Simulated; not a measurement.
## Run report: TiAl3, band-structure calculation

The run: band-structure calculation of TiAl3 (I4/mmm, 4 atoms in the cell). Method and program: DFT r2SCAN, scalar-relativistic, plane waves, PAW, no spin polarisation.

The structure derives from a Materials Project entry.

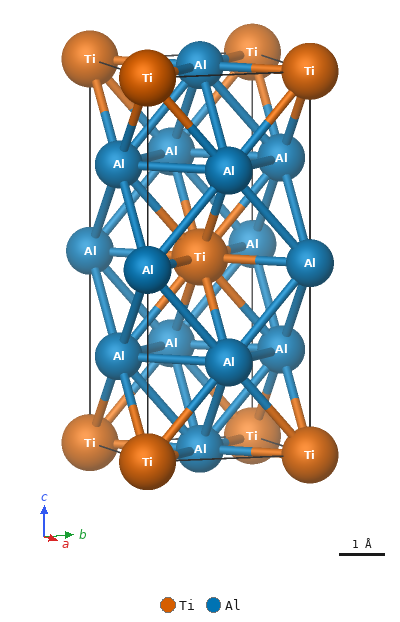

*The structure (ball-and-stick view of the cell 2 times as large as that of the calculation, set on its symmetry axes, seen slightly off an axis). An atom can appear more than once, as a periodic image.*

Near neighbours in the periodic cell (some may lie outside the picture): Ti has 12 Al at 2.72 to 2.89 Å; Al has 8 Al at 2.72 to 2.89 Å and 4 Ti at 2.72 to 2.89 Å.

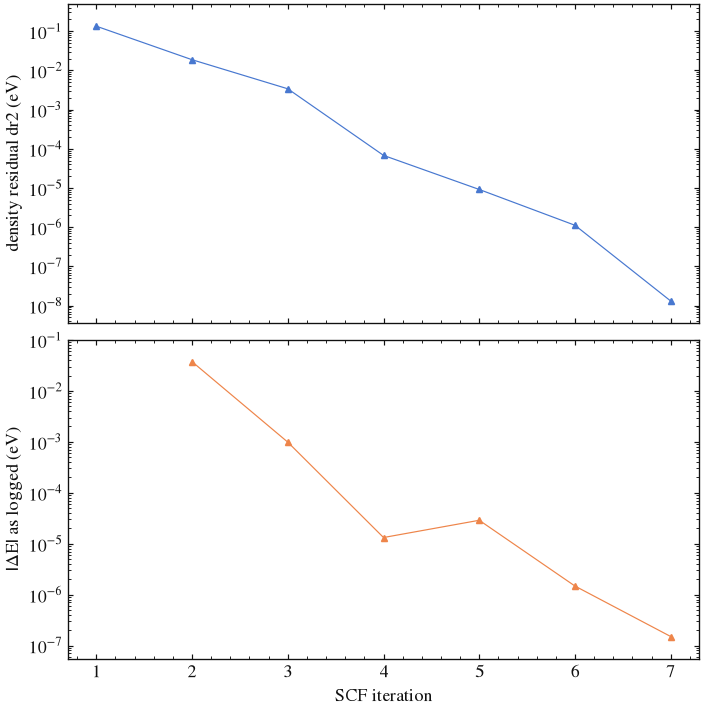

*Convergence of the self-consistent field: density residual dr2 and size of the energy change against the SCF iteration.*

The residual falls at every step.

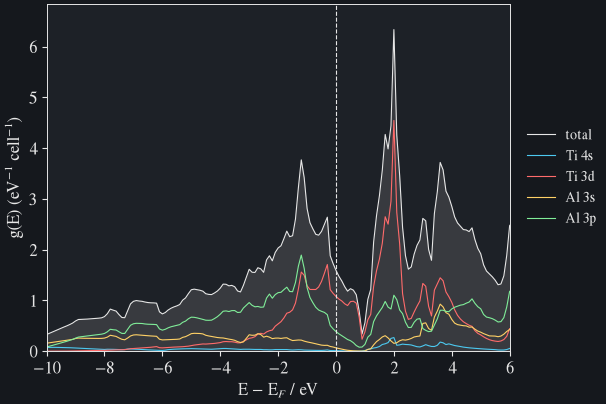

*Density of states (projected on Löwdin-orthogonalised atomic shells), with energies from the Fermi level.*

There are states at the Fermi level: a metal at this level of theory.

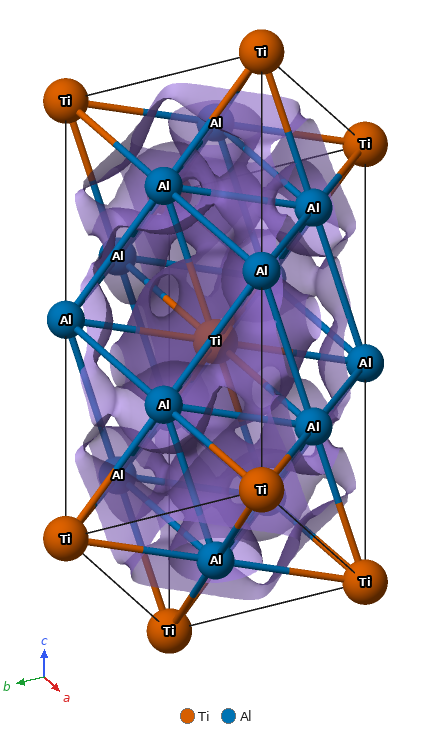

*Isosurface of the ELF at 0.5 (purple), seen at an oblique angle. Core shells and regions of very low density are left out. Sticks mark near contacts. The outline is the cell set on symmetry axes.*

The ELF exceeds this value in one network that runs through the whole crystal, counted in one cell of 8 atoms.  Values along some short contacts: Ti–Al (2.72 Å): the ELF is about 0.35 at the midpoint; no localised pair between them. Al–Al (2.72 Å): the ELF peaks at about 0.70 between the atoms. The plotted fields are those of the smooth pseudo-waves, so they aren't physical inside the PAW spheres.

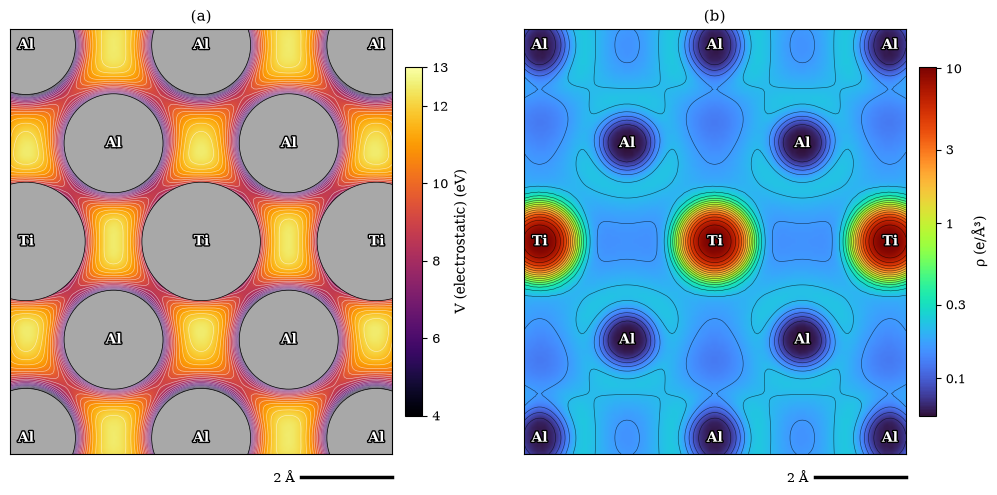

*(a) electrostatic potential (local pseudopotential plus Hartree) felt by an electron; (b) valence electron density on the (010) plane of the conventional cell. Grey discs, where drawn, cover atomic cores.*

Ti–Al (2.89 Å): ρ is about 0.2 e/Å³ halfway. Al–Al (2.89 Å): ρ is about 0.2 e/Å³ halfway. Away from the nuclei the density in this plane falls to 0.13 e/Å³ at its lowest. Outside the cores the potential energy rises away from the atoms and is highest about 1.9 Å from the nearest atoms; outside the discs it spans about 8 eV, and its zero is arbitrary.

The input that produced these results follows, with the program's output.

### Input file
```yaml
crystal:
  lattice:
    - [-1.9226734295, 1.9226734295, 4.3114047958]
    - [1.9226734295, -1.9226734295, 4.3114047958]
    - [1.9226734295, 1.9226734295, -4.3114047958]
  atoms:
    - { symbol: Ti, position: [0.0, 0.0, 0.0] }
    - { symbol: Al, position: [0.5, 0.5, 0.0] }
    - { symbol: Al, position: [0.75, 0.25, 0.5] }
    - { symbol: Al, position: [0.25, 0.75, 0.5] }
basis:
  ecutwfc: 500
kpoints:
  mp_grid: { grid: [16, 16, 16] }
  band_path:
    path:
      - [[0.0, 0.0, 0.0], [0.0, 0.0, 0.5], [0.25, 0.25, 0.25], [0.0, 0.5, 0.0], [0.0, 0.0, 0.0], [0.5, 0.5, -0.5], [0.29971798, 0.70028202, -0.29971798]]
      - [[-0.29971798, 0.29971798, 0.29971798], [0.0, 0.0, 0.0]]
      - [[0.0, 0.0, 0.5], [-0.09943596, 0.09943596, 0.5]]
      - [[0.5, 0.5, -0.09943596], [0.5, 0.5, -0.5]]
    npoints: 14
hamiltonian:
  xc: r2scan
scf:
  occupations: { method: gaussian, width: 0.1 }
  n_extra_bands: 10
output:
  forces: true
  stress: true
  eigenvalues: true
  populations: true
  dos: { projected: true, de: 0.02, nscf_kmesh: { grid: [24, 24, 24] } }
  bader: true
  write_density: true
  write_potential: true
  elf: true
  volumetric_format: npy
```

Launch command:
```bash
dft run input.yaml --threads 1 --pin off --max-ram 2560MiB --backend cpu --events-out ev --progress --plain --runs-dir out
```

### The program's output
```
scf.n_extra_bands = 10 over 11 filled bands (N_el = 21.0): the run solves 21 bands
Engine: dft, aarch64-unknown-linux-gnu
Pseudopotentials: kind: paw
Pseudopotential: Ti, paw, valence charge 12, recommended cutoff 500 eV (meta_gga), Ti.paw
Pseudopotential: Al, paw, valence charge 3, recommended cutoff 500 eV (meta_gga), Al.paw
Functional definition: r2SCAN
  parameter k0 = 0.174
  parameter k1 = 0.065
  parameter a1 = 4.9479
  exchange = r2scan_x(k0 = k0, k1 = k1, a1 = a1)
  correlation = r2scan_c
Crystal: 4 atoms, lattice volume = 63.751 Å³
Basis set: ecut = 500 eV, 1619 PW (Γ), exchange–correlation on 160×160×160 points (64 copies of the dense FFT grid, shifted against one another)
Bands: 21, of which v1, the nominal top of the filled ones, is band 11 counted from 1 (10 counted from 0)
Symmetry: 16 space group operations
Space group: I4/mmm (ITA 139), of the structure as read, at distance tolerance 4.0e-5 Å
k-points: 349 of 4096
Non-local potential: Ti, projectors of the file, l = 0: 3, l = 1: 2, l = 2: 3, l = 3: 1
Non-local potential: Al, projectors of the file, l = 0: 2, l = 1: 2, l = 2: 1
PAW form: soft (Blöchl's): semilocal exchange-correlation on the pseudo side does not see the compensation charge
PAW frozen core: Ti, regenerated for the run's functional (the file was generated under x = pbe(κ = 0.804, μ = 0.2195149727645171), c = pbe(β = 0.06672455060314922))
PAW frozen core: Al, regenerated for the run's functional (the file was generated under x = pbe(κ = 0.804, μ = 0.2195149727645171), c = pbe(β = 0.06672455060314922))
PAW one-centre angular grid: Ti, 590 points (default); XC on 160 Gauss nodes
PAW one-centre angular grid: Al, 302 points (default); XC on 160 Gauss nodes
Initial density: superposition of atomic densities (neutral atoms: chi_scale 0, normalization atom), corrected by the library's trained network
Initial wavefunctions: pseudopotential atomic-orbital guess
Functional: x = r2scan, c = r2scan; τ floored in thin density (d = 2e-4 eV/Å³)
SCF iter   1: F=—  HF=-4127.304017 eV  |F-HF|=—  |Δ(HF+E_count)|=         —  Δρ=1.25e-2  dr2=1.34e-1  dr2_τ=2.62e-2  ethr=1.77e-3  ⟨swp⟩=6.2  Hψ=41175  notcnv=0  defer=48
preconditioner: auto → Kerker (q_TF=auto, 2.267 Å⁻¹)  [metal: Δε(μ)=0.004 eV  Ē_g=8.441 eV  σ=0.100 eV  W_gap=0.02  n_scr=10 (ndim 8)  ℏωp=16.8 eV  f_vac=0.000  D(μ)=1.60/eV (n_scr^D=10)]
SCF iter   2: F=—  HF=-4127.341503 eV  |F-HF|=—  |Δ(HF+E_count)|=   3.75e-2  Δρ=4.93e-3  dr2=1.87e-2  dr2_τ=3.51e-3  ethr=6.38e-4  ⟨swp⟩=3.0  Hψ=16040  notcnv=0  defer=1278
SCF iter   3: F=—  HF=-4127.340517 eV  |F-HF|=—  |Δ(HF+E_count)|=   9.86e-4  Δρ=2.39e-3  dr2=3.39e-3  dr2_τ=7.71e-5  ethr=8.90e-5  ⟨swp⟩=2.1  Hψ=8721  notcnv=0  defer=1278
SCF iter   4: F=—  HF=-4127.340530 eV  |F-HF|=—  |Δ(HF+E_count)|=   1.32e-5  Δρ=2.89e-4  dr2=6.79e-5  dr2_τ=3.78e-6  ethr=1.61e-5  ⟨swp⟩=2.4  Hψ=8934  notcnv=0  defer=1278
SCF iter   5: F=—  HF=-4127.340559 eV  |F-HF|=—  |Δ(HF+E_count)|=   2.88e-5  Δρ=1.09e-4  dr2=9.17e-6  dr2_τ=4.98e-7  ethr=3.23e-7  ⟨swp⟩=2.6  Hψ=8186  notcnv=0  defer=1278
SCF iter   6: F=—  HF=-4127.340557 eV  |F-HF|=—  |Δ(HF+E_count)|=   1.47e-6  Δρ=3.42e-5  dr2=1.12e-6  dr2_τ=2.51e-8  ethr=4.37e-8  ⟨swp⟩=1.0  Hψ=6088  notcnv=0  defer=1278
SCF iter   7: F=-4127.340557 eV  HF=-4127.340557 eV  |F-HF|=2.98e-9  |Δ(HF+E_count)|=   1.50e-7  Δρ=4.19e-6  dr2=1.31e-8  dr2_τ=5.25e-10  ethr=4.76e-10  ⟨swp⟩=10.1  Hψ=45290  notcnv=0
SCF 1 converged in 7 iterations: F = -4127.340557 eV  dr2 = 1.31e-8
  greatest PAW one-centre occupation: 1.001 electrons in one spin orbital (limit 2), on the Ti atom at site 0 (counted from 0), in its partial waves of l = 1
NSCF: frozen V_eff on 130 k-points
NSCF: frozen V_eff on 1063 k-points
SCF converged after 7 iterations
Free energy (F): -4127.340557 eV
Harris-Foulkes:  -4127.340557 eV  (|F-HF|=2.98e-9)
Internal energy: -4127.332251 eV  (E = F + TS)
E sigma→0 (E₀):  -4127.336404 eV
Entropy (-TS):   -0.008306 eV (-2.077 meV/atom)
Fermi energy:    9.497912 eV
--- Per-component energies (eV) ---
  E_band       = -170.416143
  E_kinetic    = 343.709895
  E_local      = -1192.769289  (includes V_loc(G=0)·N_el)
  E_nonlocal   = 37.445992
  E_hartree    = 523.781866
  E_xc         = -204.196721
  E_vxc        = -227.583987  (∫ρ·V_xc dr)
  E_paw        = -2476.982000  (= ΣΔE_a)
  E_vpaw       = -191.492769  (= ΣTr[D̂ρ^β])
  E_aug_tail   = 0.000091  (compensation charges beyond the density's cutoff)
  E_vtau       = 12.713252  (kinetic-family band-sum trace: ∫τ·v_τ [+ j·A + Jᵃ·Aᵃ] dr)
  E_ewald      = -1157.888303
  E_core_change = -0.433781  (= ΣΔE_core)
  E_smearing   = -0.008306  (= −TS)
  E_closure    = 0.000000  (closes the sum)
  Σ components = -4127.340557   (vs F -4127.340557, Δ=0.00e0)
--- Forces (eV/Å), atoms counted from 1 ---
  atom   1  Ti    -0.00000000     0.00000000     0.00000000
  atom   2  Al    -0.00000000     0.00000000     0.00000000
  atom   3  Al     0.00000000     0.00000000     0.00000000
  atom   4  Al     0.00000000     0.00000000     0.00000000
  max |Σ_I F_I| component: 2.78e-17 eV/Å
--- Stress (GPa, compression-positive) ---
       -1.981712       0.000000       0.000000
        0.000000      -1.981712       0.000000
       -0.000000      -0.000000      -2.141311
  P = ⅓ Tr σ = -2.0349 GPa (-20.349 kbar)
--- Band table (eV; the first three rows and the last of 349) ---
  k-point 0: bands = ["-49.3987", "-24.6491", "-24.6491", "-24.5825", "-1.1586", "6.5308", "6.6163", "8.0707", "8.1986", "8.1986", "10.3404", "11.2219", "11.2219", "11.6807", "12.2569", "13.4669", "13.4688", "13.4688", "16.3078", "16.4771", "18.8945"]
  k-point 1: bands = ["-49.3986", "-24.6502", "-24.6500", "-24.5823", "-1.0732", "6.5777", "6.6022", "7.9433", "7.9577", "8.1646", "9.9317", "11.3374", "11.3790", "11.5763", "12.4744", "13.4458", "13.6379", "13.8590", "16.5059", "16.6042", "17.5214"]
  k-point 2: bands = ["-49.3983", "-24.6532", "-24.6526", "-24.5819", "-0.8185", "6.4585", "6.8046", "7.3648", "7.6848", "8.0944", "9.1366", "11.4621", "11.5666", "11.5869", "12.7569", "13.3851", "14.3246", "14.7925", "15.5858", "16.6645", "17.8497"]
  k-point 348: bands = ["-49.3986", "-24.6494", "-24.6494", "-24.5855", "0.5337", "1.4787", "7.4752", "8.4393", "8.4393", "9.2226", "10.2683", "10.2683", "10.4633", "12.6781", "14.6067", "15.8706", "16.0093", "16.1066", "16.1066", "17.6426", "17.6426"]
--- Löwdin populations: 4 sites ---
  site symbol       q [e]
     0     Ti     11.4669
     1     Al      3.0999
     2     Al      3.1328
     3     Al      3.1328
  spilling = 0.007983 (of n_electrons = 21.000000)
--- Bader charges: 4 sites ---
  site symbol  charge [e]  shift [e]
     0     Ti      0.9188     0.0001
     1     Al     -0.2926     0.0002
     2     Al     -0.3131     0.0000
     3     Al     -0.3131     0.0000
  estimated error of the sums over rays = 6.7e-4 e
```

### File bader_charges.tsv
```
# site	symbol	x_ang	y_ang	z_ang	partial_charge_e	electrons	volume_ang3	relative_density_drop	shared_charge_e	partial_wave_shift_e
# quadrature_error_electrons = 6.7e-4
0	Ti	0.0000	0.0000	0.0000	0.91879	21.08121	12.32	-	0.91879	0.00013
1	Al	0.0000	0.0000	4.3114	-0.29264	13.29264	17.05	-	-0.29264	0.00023
2	Al	0.0000	1.9227	2.1557	-0.31308	13.31308	17.19	-	-0.31308	0.00005
3	Al	1.9227	0.0000	2.1557	-0.31307	13.31307	17.19	-	-0.31307	0.00005
```

### File populations.tsv
```
# site	symbol	l	j	q
# orbitals = lowdin
# n_electrons = 21.000000
# spilling = 0.007983
0	Ti	0_3S	-	1.853063
0	Ti	0_4S	-	0.467746
0	Ti	1_3P	-	5.984858
0	Ti	2_3D	-	3.161224
1	Al	0_3S	-	0.950647
1	Al	1_3P	-	2.149301
2	Al	0_3S	-	0.808848
2	Al	1_3P	-	2.323912
3	Al	0_3S	-	0.808848
3	Al	1_3P	-	2.323912
```

### Key numbers

- outcome: converged
- space group (tolerance 0.01 Å): I4/mmm (139)
- electrons treated: 21
- free energy: −4127.3406 eV
- Fermi energy: 9.498 eV
- gap on the k-point mesh: none (metallic)
- pressure: −2.03 GPa
- largest force (length of the vector): under 0.001 eV/Å
- hardware: 1 thread of Arm Neoverse V1, 24 GiB of memory available, shared host
- wall time: 3.1 min
- peak memory: 1.4 GiB
